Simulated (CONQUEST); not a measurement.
# Energy of Zn along an even scaling of the cell

System: Zn (Im-3m, 2 atoms in the cell).
Method: Kohn-Sham DFT of a periodic cell, PBEsol, PseudoDojo NC PBEsol, no spin polarisation (CONQUEST 1.3).

The 7 runs differ only in the geometry, by an even scaling of the cell at fixed fractional positions. The structure derives from a Materials Project entry.

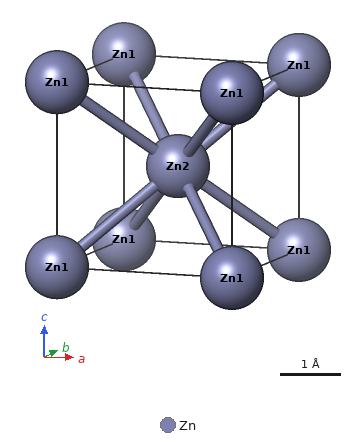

Figure 1. The structure of run 4 (ball-and-stick view of the cell of the calculation, seen slightly off an axis; atoms are numbered from 1 in the order of the input). An atom can appear more than once, as a periodic image.

### Input of run 4
```
IO.Title Zn
IO.Coordinates coords.dat
IO.FractionalAtomicCoords T
IO.Iprint 2
IO.Iprint_init 1
General.NumberOfSpecies 1
General.PseudopotentialType hamann
AtomMove.TypeOfRun static
AtomMove.FullStress T
Grid.PointsAlongX 32
Grid.PointsAlongY 32
Grid.PointsAlongZ 32
DM.SolutionMethod diagon
Diag.MPMesh T
Diag.GammaCentred T
Diag.MPMeshX 9
Diag.MPMeshY 9
Diag.MPMeshZ 9
Diag.kT 0.00183747
minE.SCTolerance 1e-6
SC.MaxIters 100
IO.AtomChargeOutput T
%block ChemicalSpeciesLabel
1 65.390 Zn
%endblock
```

Command:
```bash
OMP_NUM_THREADS=1 Conquest
```

Lattice vectors (Å) and fractional positions of run 4:
```
   3.138074    0.000000    0.000000
   0.000000    3.138074    0.000000
   0.000000    0.000000    3.138074
Zn  0.000000  0.000000  0.000000
Zn  0.500000  0.500000  0.500000
```

Run 5 has the same physical settings and fractional positions; its lattice vectors (Å) are:
```
   3.158857    0.000000    0.000000
   0.000000    3.158857    0.000000
   0.000000    0.000000    3.158857
```

### Results, with one run withheld

| run | volume per atom (Å³) | free energy per atom, from the lowest run given (meV) | pressure (GPa) |
| --- | --- | --- | --- |
| 1 | 14.524 | 5.25 | 2.91 |
| 2 | 14.833 | 1.73 | 0.94 |
| 3 | 15.142 | 0.00 | 0.75 |
| 4 | 15.451 | 0.79 | −1.50 |
| 5 | 15.760 | ? | ? |
| 6 | 16.069 | 13.07 | −4.82 |
| 7 | 16.378 | 23.03 | −5.39 |

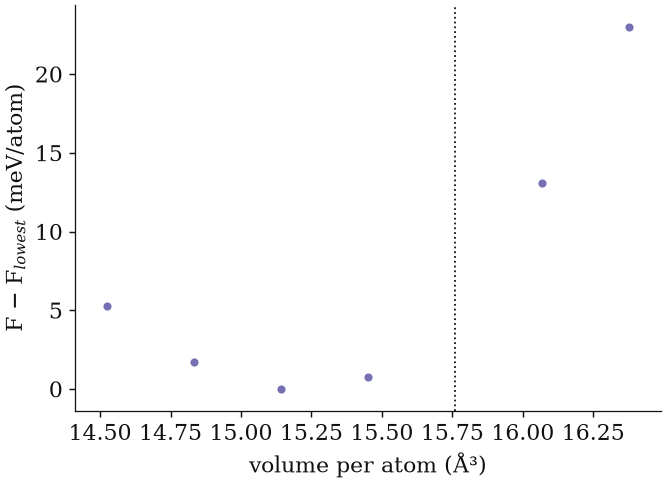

Figure 2. Free energy per atom of the runs given; the dotted line marks run 5.

Estimate the energy of run 5 from the others.

A cubic polynomial in V^(−2/3) (the Birch–Murnaghan form), fitted to the 6 runs given, misses them by at most 0.40 meV per atom. With x = V^(−2/3) − 0.16172 Å⁻², it reads F = 0.63186 − 911.16 x + 3.1733e+05 x² − 8.1753e+06 x³ (meV per atom). At run 5 it gives 5.39 meV per atom, and the run itself gives 5.52. The slope of the fit gives a pressure −dF/dV of −2.97 GPa there, and the run prints −3.11 GPa. The two needn't agree exactly: the fit is approximate, and the printed stress carries an error of its own. The fit has its minimum at 15.161 Å³ per atom, where V d²F/dV² gives 70.1 GPa: the bulk modulus at this level, since symmetry fixes the shape and the positions.

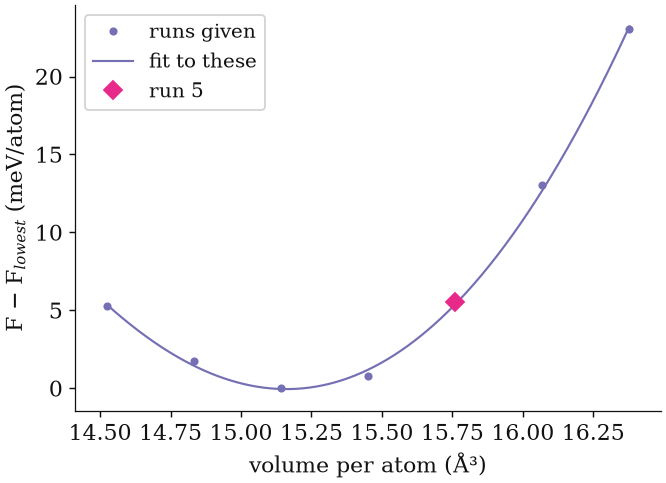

Figure 3. The fit and the withheld run.

### Some lines of the output (run 5)
```
[...]
          DFT Total Energy                 :      -417.789998454673650 Ha
          Free Energy (E-TS)               :      -417.802137741587899 Ha
          DFT Total Energy                 :      -417.801887661579713 Ha
          Free Energy (E-TS)               :      -417.802128220959446 Ha
          DFT Total Energy                 :      -417.801898611953106 Ha
          Free Energy (E-TS)               :      -417.802128819965219 Ha
          DFT Total Energy                 :      -417.801899212017588 Ha
          Free Energy (E-TS)               :      -417.802128524506372 Ha
          DFT Total Energy                 :      -417.801899167261467 Ha
          Free Energy (E-TS)               :      -417.802128521003169 Ha
          DFT Total Energy                 :      -417.801899111577256 Ha
      | Free Energy as E-TS      =      -417.802128521003169 Ha
      |* DFT total energy        =      -417.801899111577256 Ha
    force: Average pressure:     -3.11094337 GPa
```

Notes: With a small basis of atomic orbitals these values can differ much from converged plane-wave results.

Time and hardware: 7 timed runs behind this (PBEsol equation of state) took 45 to 57 s of wall time each (median 47 s), on one thread of Intel Xeon Platinum 8488C (Sapphire Rapids). The hosts were shared with other jobs.
